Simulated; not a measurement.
# CuRhO2: elastic constants

Aim: for CuRhO2, relax the cell, tighten the relaxation for response calculations and get the elastic tensor.

Computed with an electronic-structure code (DFT PBE+U, scalar-relativistic, plane waves, PAW, unless a step's input says otherwise).

## (1) Starting point

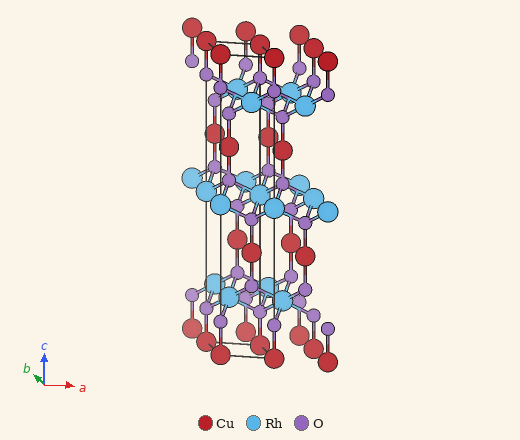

The starting structure, seen slightly off an axis (copper red, rhodium blue, oxygen purple). 2×2×1 cells are drawn. Atoms on the faces are drawn again on the opposite ones. The cell drawn here is the conventional one.

Coordinates:

```
Cu Rh O
1.0
     1.53750    0.88768    5.72167
    -1.53750    0.88768    5.72167
     0.00000   -1.77535    5.72167
Cu Rh O
1 1 2
Cartesian
  0.0000 0.0000 0.0000
  0.0000 0.0000 8.5825
  0.0000 0.0000 1.9053
  0.0000 0.0000 15.2597
```

The structure comes from the Crystallography Open Database.

## (2) Probe: one point at the start

Contents of input.yaml:

```yaml
crystal:
  lattice:
    - [1.5375, 0.8876760389, 5.7216666667]
    - [-1.5375, 0.8876760389, 5.7216666667]
    - [0.0, -1.7753520778, 5.7216666667]
  atoms:
    - { symbol: Cu, position: [0.0, 0.0, 0.0], spin: 1.0 }
    - { symbol: Rh, position: [0.5, 0.5, 0.5], spin: 1.0 }
    - { symbol: O, position: [0.111, 0.111, 0.111] }
    - { symbol: O, position: [0.889, 0.889, 0.889] }
basis:
  ecutwfc: 420
kpoints:
  mp_grid: { grid: [6, 6, 6] }
hamiltonian:
  xc: pbe
  hubbard: { sites: [{ species: Cu, l: d, u_eff: 4.0 }] }
scf:
  occupations: { method: gaussian, width: 0.1 }
  lower_state_search: "off"
output:
  forces: true
  stress: true
  eigenvalues: true
  populations: true
magnetization:
  spin_polarized: true
```

Launch:

```
$ dft run input.yaml --threads 2 --pin off --max-ram 5120MiB --backend cpu --events-out ev --progress --plain --runs-dir out
```

Output (excerpt; [...] marks lines left out):

```text
[...]
SCF converged after 18 iterations
Magnetization: 0.0000 μB (24.0000 up, 24.0000 down)
Absolute magnetization: 0.0000 μB (∫|ρ↑−ρ↓|, with the PAW one-centre terms)
Spin contamination: 0.0000 ħ² per cell (⟨S²⟩ above its minimum at these occupations)
Per-site moments (μB) at R_I (Å): [(-6.023446227746674e-7, 0.7859424375045787), (5.921992359012529e-7, 0.831664889020025), (-4.993871685311128e-7, 0.7859424375045787), (-4.993871684693242e-7, 0.7859424375045789)]
Free energy (F): -14159.813313 eV
[...]
E sigma→0 (E₀):  -14159.813313 eV
Fermi energy:    12.847853 eV
[...]
--- Forces (eV/Å), atoms counted from 1 ---
  atom   1  Cu     0.00000000     0.00000000    -0.00000000
  atom   2  Rh     0.00000000     0.00000000     0.00000000
  atom   3  O     -0.00000000     0.00000000    -1.14592281
  atom   4  O      0.00000000    -0.00000000     1.14592281
[...]
--- Stress (GPa, compression-positive) ---
        9.378785      -0.000000       0.000000
        0.000000       9.378785       0.000000
        0.000000      -0.000000       4.655135
  P = ⅓ Tr σ = 7.8042 GPa (78.042 kbar)
--- Band table (eV; the first three rows and the last of 64) ---
[...]
Occupation matrices written to <dir>
--- Löwdin populations: 4 sites ---
  site symbol       q [e]    m [muB]
     0     Cu     18.4823     0.0000
     1     Rh     15.9800     0.0000
     2      O      6.6929    -0.0000
     3      O      6.6929    -0.0000
  spilling = 0.003163 (of n_electrons = 48.000000)
```

Run time: 4.6 s. Hardware: 2 threads of an x86-64 CPU, shared host; peak memory 0.49 GiB.

By site:

| atom | Löwdin electrons |
| --- | --- |
| Cu1 | 18.48 |
| Rh2 | 15.98 |
| O3 | 6.69 |
| O4 | 6.69 |

The Löwdin counts miss 0.15 of the 48 electrons, which the atomic orbitals do not span, so they are no charges.

From the probe: pressure 7.8 GPa, largest force 1.15 eV/Å, gap on this mesh 0.75 eV. With stress or forces this large, a rough relaxation on a coarse mesh goes ahead of the careful one.

[end of part 1 of 4]
